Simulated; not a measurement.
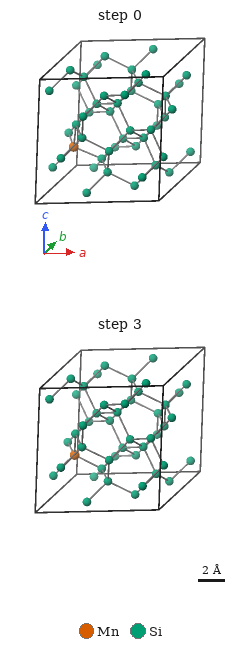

The structure of a defect cell of composition MnSi$_{47}$ (cell charge +1) before (top) and after (bottom) a relaxation, at one scale.

A ball-and-stick model of the cell of the calculation, seen slightly off an axis.

Case: Mn on a Si site (f), charge +1, atoms relaxed at the host's cell.

Theory: DFT PBE, scalar-relativistic, plane waves, PAW. Settings: plane-wave cutoff 420 eV; k-point mesh 2 × 2 × 2; occupations gaussian; smearing width 0.02 eV; mesh shifted by (0.5, 0.5, 0.5); collinear spin; atoms relaxed in a fixed cell; force threshold 0.025 eV/Å; at most 45 steps.

**What changed between the two?**

After 3 geometry steps the energy has fallen by 72.2 meV per cell of the calculation. Largest force component: 0.29 eV/Å at the start, 0.0076 eV/Å at the end. The atom that moves furthest is the Mn atom (0.11 Å along [1 1 1]). Largest moves by element: Mn 0.11 Å, Si 0.09 Å. The lattice vectors keep their values. Near-neighbour distances that change, for instance: Si–Si 2.354 → 2.374 Å, Mn–Si 2.369 → 2.389 Å, Si–Si 2.368 → 2.388 Å, Si–Si 2.373 → 2.365 Å. Among the angles between lasting bonds that change: Mn–Si–Si 114.6° → 108.5°, Si–Mn–Si 105.2° → 109.7°, Si–Mn–Si 113.4° → 109.2°.

Limits of the set-up: the cell is charged, on a uniform background, and energies carry no finite-size correction.

A run of the PBE relaxation behind this (48 atoms in its input) took 2.4 min on 4 threads of Arm Neoverse V2, with a peak memory of 3 GiB. The command was `dft run input.yaml --threads 4 --pin off --max-ram 6144MiB --backend cpu --events-out ev --progress --plain --runs-dir out`. The machine was shared, so the time is rough. The program was a development build.
